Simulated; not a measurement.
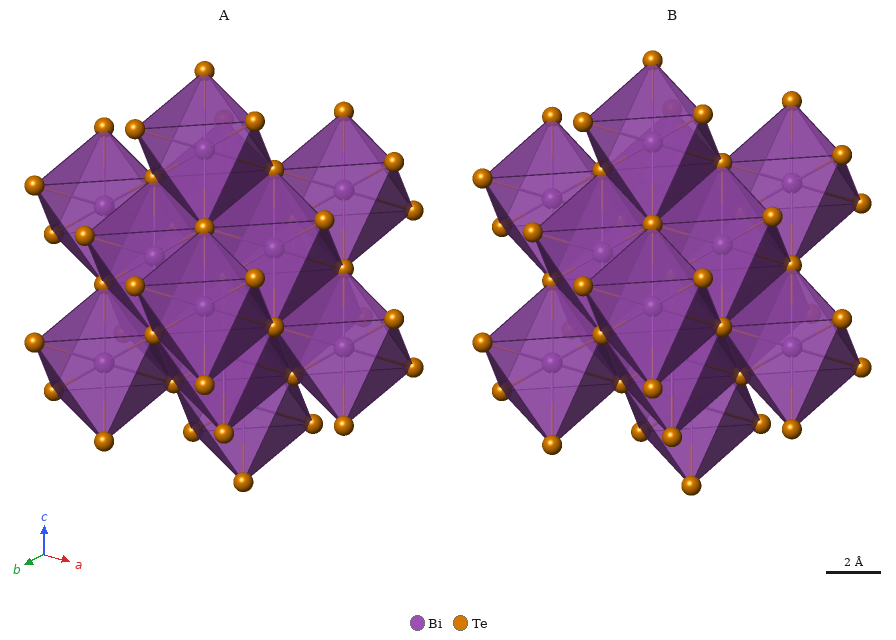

Two geometries of solid BiTe (set up in Fm-3m): one is the relaxed structure, the other was perturbed away from it. The picture is a polyhedral view of the conventional cell (2 times the calculation's cell), seen from a free direction. Lengths and directions refer to the drawn axes.

Computed with an electronic-structure code, DFT PBEsol, scalar-relativistic, plane waves, PAW. (plane-wave cutoff 420 eV; k-point mesh 12 × 12 × 8; occupations gaussian; smearing width 0.1 eV; no spin polarisation)

> Which is the distorted one, and what does the distortion cost?

Structure B is the perturbed one. Strain along c alone, +4.5 %, is applied. Symmetry leaves the atoms no freedom, so this is a single point. It costs 23.8 meV per atom. The pressure goes from 0.0 to −1.9 GPa. The principal stresses (compression positive) are −4.4 GPa along c and −0.7 GPa across it. All forces vanish by symmetry. Some distances before and after: Bi–Te 3.197 → 3.197 to 3.341 Å. The space group (tolerance 0.01 Å) goes from Fm-3m (No. 225) to I4/mmm (No. 139).

Cost: of two of the runs behind this (PBEsol single point; inputs of 4 atoms), the shorter took 26 s of wall time and the longer 68 s, on one thread of Intel Xeon Platinum 8375C (Ice Lake) or Intel Xeon at 2.5 GHz (Skylake/Cascade Lake). The hosts were shared with other jobs. The program was a development build.
